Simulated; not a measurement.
Single-point calculation of CoPdO$_{2}$ (part 2 of 2)

CoPdO$_{2}$ (R-3m, 4 atoms in the cell); DFT LDA, spin-orbit coupling, plane waves, PAW; cutoff 420 eV, 8×8×8 k-mesh, Gaussian smearing of 0.05 eV. The structure derives from an entry of the Crystallography Open Database. It belongs to a series of runs on one base structure; here: volume × 0.96, atoms carried along.

Geometry of the input (Å; fractional positions):
```
1.4117  0.8150  5.8095
-1.4117  0.8150  5.8095
0.0000  -1.6301  5.8095
Co 0.5000  0.5000  0.5000
Pd 0.0000  0.0000  0.0000
O  0.1134  0.1134  0.1134
O  0.8866  0.8866  0.8866
```

### Output, continued
```
--- Forces (eV/Å), atoms counted from 1 ---
  atom   1  Co    -0.00000000     0.00000000     0.00000000
  atom   2  Pd    -0.00000000    -0.00000000    -0.00000000
  atom   3  O      0.00000000     0.00000000    -0.15335379
  atom   4  O     -0.00000000    -0.00000000     0.15335379
  max |Σ_I F_I| component: 2.78e-17 eV/Å
--- Stress (GPa, compression-positive) ---
       -5.660338       0.000000       0.000000
        0.000000      -5.660338      -0.000000
        0.000000      -0.000000      -3.657904
  P = ⅓ Tr σ = -4.9929 GPa (-49.929 kbar)
--- Band table (eV; the first three rows and the last of 65) ---
  k-point 0: bands = ["-79.7027", "-79.7027", "-69.3111", "-69.3111", "-44.6379", "-44.6379", "-42.8135", "-42.8135", "-42.7455", "-42.7455", "-38.2048", "-38.2048", "-33.8420", "-33.8420", "-33.3719", "-33.3719", "-6.1308", "-6.1308", "-3.9049", "-3.9049", "6.0646", "6.0646", "8.4380", "8.4380", "8.4475", "8.4475", "9.7323", "9.7323", "10.9586", "10.9586", "12.0091", "12.0091", "12.0506", "12.0506", "12.1935", "12.1935", "12.5958", "12.5958", "13.2612", "13.2612", "13.3390", "13.3390", "13.4746", "13.4746", "13.6291", "13.6291", "14.1690", "14.1690", "17.2300", "17.2300", "17.2520", "17.2520", "18.1710", "18.1710", "21.2993", "21.2993", "24.6647", "24.6647", "27.1831", "27.1831", "32.1259", "32.1259", "32.5044", "32.5044", "32.6292", "32.6292", "34.7836", "34.7836", "36.5458", "36.5458", "36.5918", "36.5918"]
  k-point 1: bands = ["-79.7015", "-79.7015", "-69.3074", "-69.3074", "-44.6422", "-44.6422", "-42.8215", "-42.8215", "-42.7465", "-42.7465", "-38.2136", "-38.2136", "-33.8488", "-33.8488", "-33.3958", "-33.3958", "-5.9352", "-5.9352", "-3.9045", "-3.9045", "6.2674", "6.2674", "8.0707", "8.0707", "8.5451", "8.5451", "9.9797", "9.9797", "11.1270", "11.1270", "11.4050", "11.4050", "11.5230", "11.5230", "12.1910", "12.1910", "12.7731", "12.7731", "13.0655", "13.0655", "13.3464", "13.3464", "13.6933", "13.6933", "13.9255", "13.9255", "14.2288", "14.2288", "16.8623", "16.8623", "17.0907", "17.0907", "18.3863", "18.3863", "22.0550", "22.0550", "25.0872", "25.0872", "27.8915", "27.8915", "31.0183", "31.0183", "31.4717", "31.4717", "33.1189", "33.1189", "33.9444", "33.9444", "35.4692", "35.4692", "35.6654", "35.6654"]
  k-point 2: bands = ["-79.6987", "-79.6987", "-69.2985", "-69.2985", "-44.6526", "-44.6526", "-42.8415", "-42.8415", "-42.7482", "-42.7482", "-38.2354", "-38.2354", "-33.8663", "-33.8663", "-33.4513", "-33.4513", "-5.4186", "-5.4186", "-3.9203", "-3.9203", "6.7561", "6.7561", "7.5416", "7.5416", "8.8001", "8.8001", "9.2778", "9.2778", "10.7742", "10.7742", "10.8698", "10.8698", "11.3189", "11.3189", "12.4511", "12.4511", "12.8176", "12.8176", "13.2738", "13.2738", "13.5279", "13.5279", "13.8710", "13.8710", "14.3336", "14.3336", "14.4170", "14.4170", "16.3419", "16.3419", "16.8175", "16.8175", "18.6615", "18.6615", "23.6272", "23.6272", "26.0071", "26.0071", "28.7437", "28.7437", "29.1159", "29.1159", "29.7311", "29.7311", "32.1907", "32.1907", "33.2093", "33.2093", "34.3827", "34.3827", "34.5576", "34.5576"]
  k-point 64: bands = ["-79.7027", "-79.7027", "-69.3111", "-69.3111", "-44.6379", "-44.6379", "-42.8135", "-42.8135", "-42.7455", "-42.7455", "-38.2048", "-38.2048", "-33.8421", "-33.8421", "-33.3719", "-33.3719", "-5.9510", "-5.9510", "-4.2162", "-4.2162", "7.3512", "7.3512", "8.5392", "8.5392", "8.5538", "8.5538", "9.0504", "9.0504", "9.7730", "9.7730", "11.3539", "11.3539", "11.4151", "11.4151", "12.2282", "12.2282", "12.6125", "12.6125", "13.3948", "13.3948", "13.4103", "13.4103", "14.1899", "14.1899", "14.3846", "14.3846", "14.6506", "14.6506", "16.8856", "16.8856", "16.9313", "16.9313", "19.2803", "19.2803", "20.3288", "20.3288", "24.1887", "24.1887", "27.6380", "27.6380", "32.2570", "32.2570", "32.9368", "32.9368", "33.0624", "33.0624", "35.5016", "35.5016", "35.5226", "35.5226", "36.1444", "36.1444"]
--- Löwdin populations: 4 sites ---
  site symbol       q [e]
     0     Co     16.0254
     1     Pd     17.0599
     2      O      6.7168
     3      O      6.7168
  spilling = 0.010237 (of n_electrons = 47.000000)
--- Topological invariants of the lowest 47 bands, as many as the electrons (of this functional, at the state reached) ---
  no Z2 indices: the filled and the empty bands touch
  bands 47 and 48 are not found separated in these cells of the mesh, within one of each symmetry-equivalent set of those that the search began with, neighbours on one line: 60
    smallest gap kept 0 eV, known to 1.2e-3 eV, at k = (0.3750, 0.3750, 0.5000) in reciprocal vectors, cells: 60
  smallest direct gap kept (no minimum is searched for): 0 eV, known to 1.2e-3 eV, at k = (0.0000, 0.0000, 0.0000) in reciprocal vectors
  plane       ν
  k1 = 0      –   in a cell that reaches it, or an image of one, bands 47 and 48 touch: smallest gap kept 0 eV, known to 1.2e-3 eV, at k = (0.0000, 0.0000, 0.0000) in reciprocal vectors
  k1 = 1/2    –   in a cell that reaches it, or an image of one, bands 47 and 48 touch: smallest gap kept 0 eV, known to 1.2e-3 eV, at k = (0.0000, 0.0000, 0.5000) in reciprocal vectors
  k2 = 0      –   in a cell that reaches it, or an image of one, bands 47 and 48 touch: smallest gap kept 0 eV, known to 1.2e-3 eV, at k = (0.0000, 0.0000, 0.0000) in reciprocal vectors
  k2 = 1/2    –   in a cell that reaches it, or an image of one, bands 47 and 48 touch: smallest gap kept 0 eV, known to 1.2e-3 eV, at k = (0.0000, 0.0000, 0.5000) in reciprocal vectors
  k3 = 0      –   in a cell that reaches it, or an image of one, bands 47 and 48 touch: smallest gap kept 0 eV, known to 1.2e-3 eV, at k = (0.0000, 0.0000, 0.0000) in reciprocal vectors
  k3 = 1/2    –   in a cell that reaches it, or an image of one, bands 47 and 48 touch: smallest gap kept 0 eV, known to 1.2e-3 eV, at k = (0.0000, 0.0000, 0.5000) in reciprocal vectors
```

### File populations.tsv
```
# site	symbol	l	j	q
# orbitals = lowdin
# n_electrons = 47.000000
# spilling = 0.010237
0	Co	0_3S	0.5	1.987606
0	Co	0_4S	0.5	0.510258
0	Co	1_3P	0.5	1.999155
0	Co	1_3P	1.5	3.998171
0	Co	2_3D	1.5	3.103750
0	Co	2_3D	2.5	4.426456
1	Pd	0_4S	0.5	1.996065
1	Pd	1_4P	0.5	1.999044
1	Pd	1_4P	1.5	3.997872
1	Pd	2_4D	1.5	3.692908
1	Pd	2_4D	2.5	5.374055
2	O	0_2S	0.5	1.792110
2	O	1_2P	0.5	1.634924
2	O	1_2P	1.5	3.289724
3	O	0_2S	0.5	1.792110
3	O	1_2P	0.5	1.634924
3	O	1_2P	1.5	3.289724
```

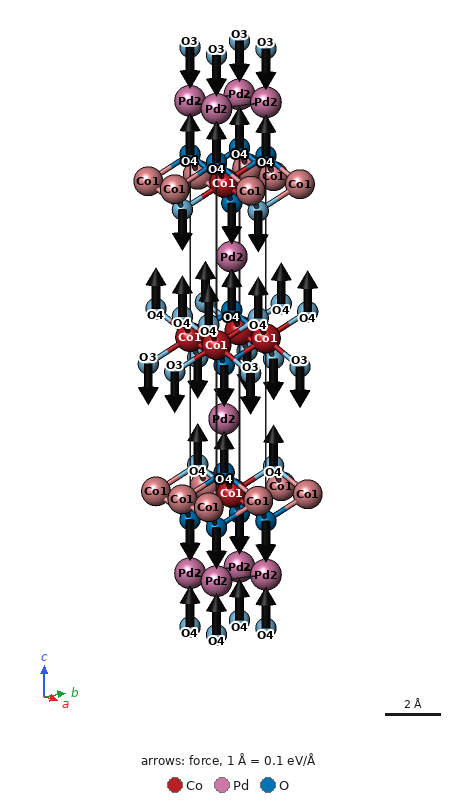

Forces on the atoms as black arrows (ball-and-stick view of the cell 3 times as large as that of the calculation, set on its symmetry axes, seen slightly off an axis; neighbours outside the cell are drawn fainter; atoms are numbered from 1 in the order of the input). The largest act on O3, O4 (0.15 eV/Å). The geometry is not a stationary point of this energy.

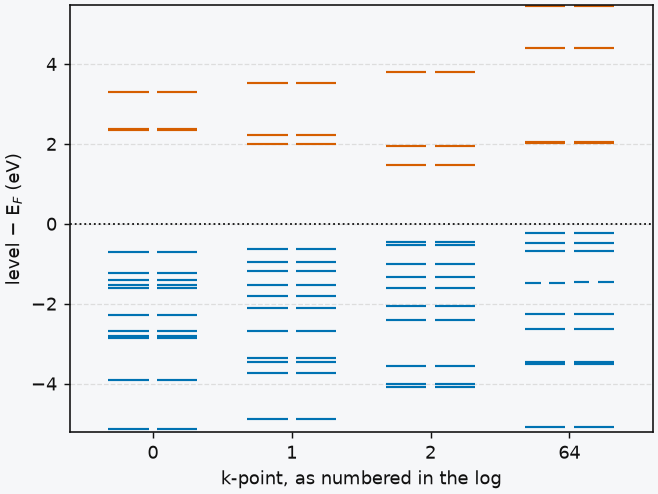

Kohn–Sham levels near the Fermi level (dotted) at the few k-points that the log prints; levels within 0.02 eV of each other stand side by side. The system is metallic on the full mesh.

The LDA single point with spin-orbit coupling behind this (4 atoms in its input) took 20 s of wall time on 4 threads of Intel Xeon Platinum 8259CL (Skylake/Cascade Lake), with a peak memory of 0.79 GiB. Command: `dft run input.yaml --threads 4 --pin off --max-ram 9216MiB --backend cpu --events-out ev --progress --plain --runs-dir out`. The host was shared, and the program was a development build.
